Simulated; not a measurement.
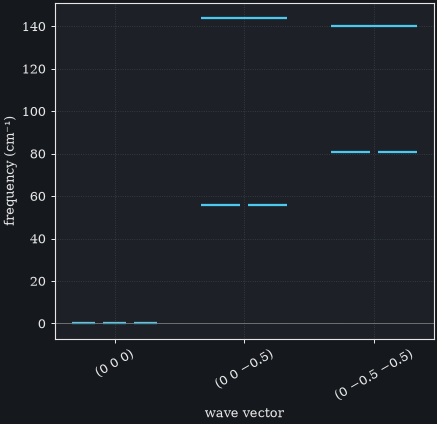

The picture above shows the phonon frequencies at several wave vectors (in fractions of the reciprocal vectors of the given cell). Imaginary frequencies are drawn as negative.

Computed with an electronic-structure code: harmonic phonon frequencies at the irreducible points of a q mesh with atoms at rest in the given cell, q in fractions of the reciprocal cell vectors, no long-range term at q = 0, imaginary frequencies are negative, the first points where there are many; plane waves with PAW datasets. Level: PBEsol, no spin polarisation.

### For which of these solids was it computed?
A. Au, Fm-3m (No. 225), 17.4 Å³/atom
B. BiTe, Fm-3m (No. 225), 32.8 Å³/atom
C. Ti, Fm-3m (No. 225), 16.8 Å³/atom

A, Au: modes from 0.0 to 143.8 cm⁻¹. The others give: BiTe, modes from 0.0 to 109.4 cm⁻¹; Ti, modes from 0.0 to 222.1 cm⁻¹.

For Au, limits of the calculation: metal sensitive to the k mesh.

For BiTe, limits of the calculation: levels loosely converged; metal sensitive to the k mesh; vibrations at or below zero.

For Ti, limits of the calculation: metal sensitive to the k mesh.

Time and hardware: 3 timed runs behind this (PBEsol phonon) took 52 s to 17 min of wall time each, on 1 to 2 threads of various AMD EPYC and Intel Xeon processors. The hosts were shared, so the times are rough. The program was a development build.
